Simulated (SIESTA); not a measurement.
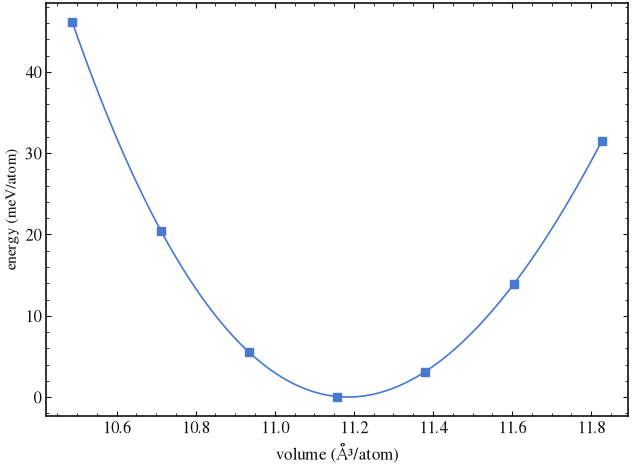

The picture above shows the energy against volume for NbC, space group Fm-3m (No. 225).

Starting cell:
```xyz
2
Lattice="0.0000 2.2346 2.2346 2.2346 0.0000 2.2346 2.2346 2.2346 0.0000" Properties=species:S:1:pos:R:3 pbc="T T T"
Nb    0.0000    0.0000    0.0000
C     2.2346    2.2346    2.2346
```

Method: DFT in numerical atomic orbitals with pseudopotentials, no spin polarisation; energies at scaled volumes of the given cell, shape and fractions fixed, counted from the fit's minimum, third-order Birch-Murnaghan fit (SIESTA 5.4.2). Level: BLYP with D3(BJ).

```
         setting                                       value
          k mesh                                    10×10×10
     occupations                                 Fermi–Dirac
  smearing width                                     0.05 eV
      potentials  PseudoDojo 0.4 standard, converted to PSML
program settings               basis DZP, mesh cutoff 800 Ry
```

This calculation gives: equilibrium volume 11.19 Å³/atom and bulk modulus 303 GPa.

Now Nb is replaced by Ta on all its sites, which gives TaC in the same structure. Predict the effect.

The equilibrium volume falls from 11.19 to 11.11 Å³/atom (−0.7 %) and the bulk modulus rises from 303 to 327 GPa (+7.9 %).

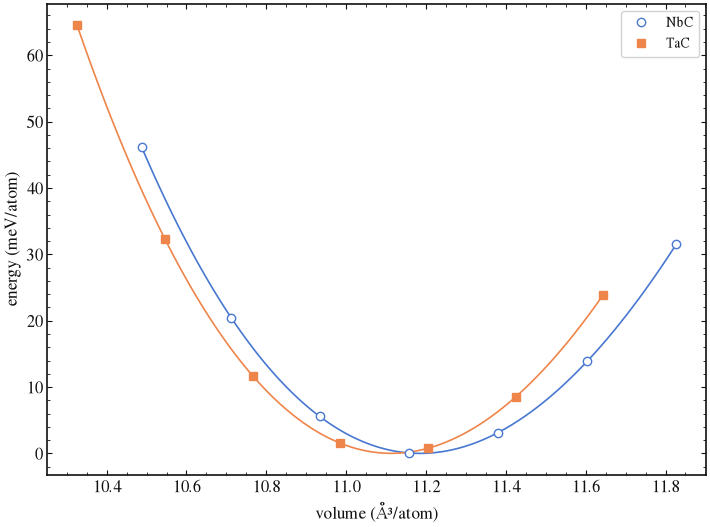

The two results together.

For TaC, limits of the calculation: short basis over semicore shells.

V0 and the bulk modulus come from third-order Birch–Murnaghan fits.

Time and hardware: of two timed runs behind this (BLYP+D3(BJ) equation of state; inputs of 2 atoms), the shorter took 8.4 min of wall time and the longer 8.9 min, on one thread of Arm Neoverse V1 or Arm Neoverse V2. The hosts were shared with other jobs.
